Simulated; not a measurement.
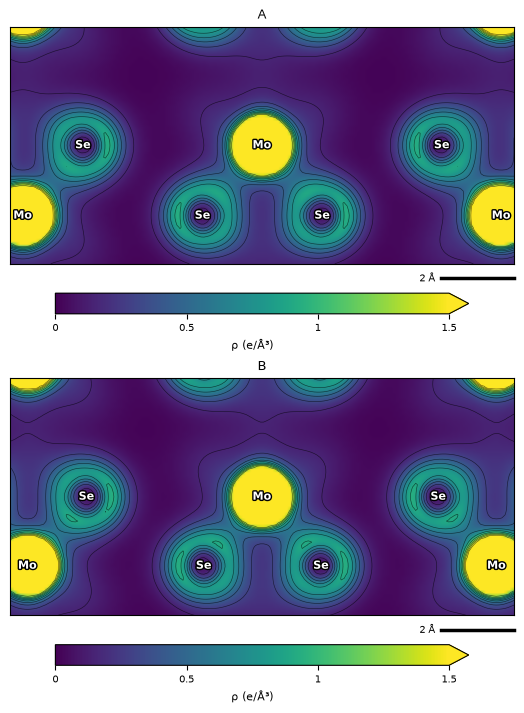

MoSe2. The valence electron density of two cells that differ in size, on the (110) plane of each (indices in the axes of the calculation cell), at one length scale and on one colour scale: A has 20.9 Å³ an atom and B 19.7.

Level of theory: Kohn-Sham DFT of a periodic cell, PBE, built-in PAW large core.

What does the compression do to the bonding and the properties?

Answer. From the larger cell to the smaller, the shortest Mo–Se contact goes from 2.52 to 2.47 Å, and the density at its midpoint from 0.53 to 0.58 e/Å³; the pressure goes from 2.6 to 11 GPa.

Time and hardware: of two timed runs behind this (PBE single point; inputs of 6 atoms), the shorter took 4 s of wall time and the longer 4.1 s, on 2 threads of Arm Neoverse V1. The hosts were shared, and the program was a development build.
